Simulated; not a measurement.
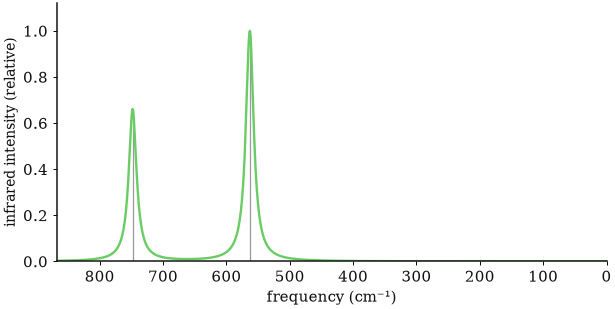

Plotted: infrared spectrum of the zone-centre phonons. Lines are broadened by Lorentzians of 15 cm⁻¹ full width; the spectrum is scaled to its strongest line. These are zero-field (TO) frequencies; inactive modes don't show.

Method: perturbation theory at the zone centre of a relaxed insulator, optical modes (intensities summed over a level), dielectric tensors and Born charges, a negative frequency is imaginary, spin-unpolarised plane waves. Level: PBEsol.

For which of these solids was it computed?
A. BaCO₃, R3m (No. 160), 14.7 Å³/atom
B. NaLuS₂, R-3m (No. 166), 21.1 Å³/atom
C. WN₂, P-6m2 (No. 187), 9.4 Å³/atom

Answer. C, WN₂: strongest line at 563.0, highest clear line at 748.0 cm⁻¹. The others give: BaCO₃, strongest line at 1401.5, highest clear line at 1401.5 cm⁻¹; NaLuS₂, strongest line at 190.9, highest clear line at 244.8 cm⁻¹.

For NaLuS₂, limits of the calculation: response not fully shown to be converged on the k mesh.

For WN₂, limits of the calculation: response not fully shown to be converged on the k mesh.

Timing: 3 timed runs behind this (PBEsol phonon) took 21 s to 3.6 min of wall time each, on 2 to 4 threads of various AMD EPYC, Arm Neoverse and Intel Xeon processors. The hosts were shared with other jobs. The program was a development build.
